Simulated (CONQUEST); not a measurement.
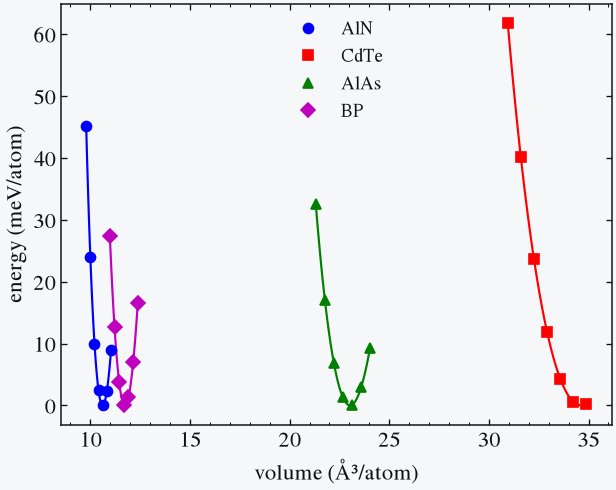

Computed with CONQUEST 1.3: DFT in numerical atomic orbitals with pseudopotentials, no spin polarisation; energies at scaled volumes of the given cell, shape and fractions fixed, counted from the fit's minimum, third-order Birch-Murnaghan fit. Level: PBEsol.

occupations Fermi–Dirac; smearing width 0.05 eV; potentials PseudoDojo NC PBEsol.

Caption: Energy against volume, with one curve for each compound, for AlAs, AlN, BP and CdTe (all in space group F-43m (No. 216)).

Settings that differ: AlN: k mesh 9×9×6; CdTe: k mesh 6×6×4; AlAs: k mesh 7×7×5; BP: k mesh 8×8×6.

The fitted equilibrium volumes, smallest first, are AlN 10.618, BP 11.738, AlAs 23.034, CdTe 34.632 Å³/atom. The fitted bulk moduli, smallest first, are CdTe 40.9, AlAs 72.6, BP 162.9, AlN 186.2 GPa.

Run times: 4 timed runs behind this (PBEsol equation of state) took 5.4 to 8.1 min of wall time each, on one thread of various AMD EPYC and Intel Xeon processors. The hosts were shared, so the times are rough.
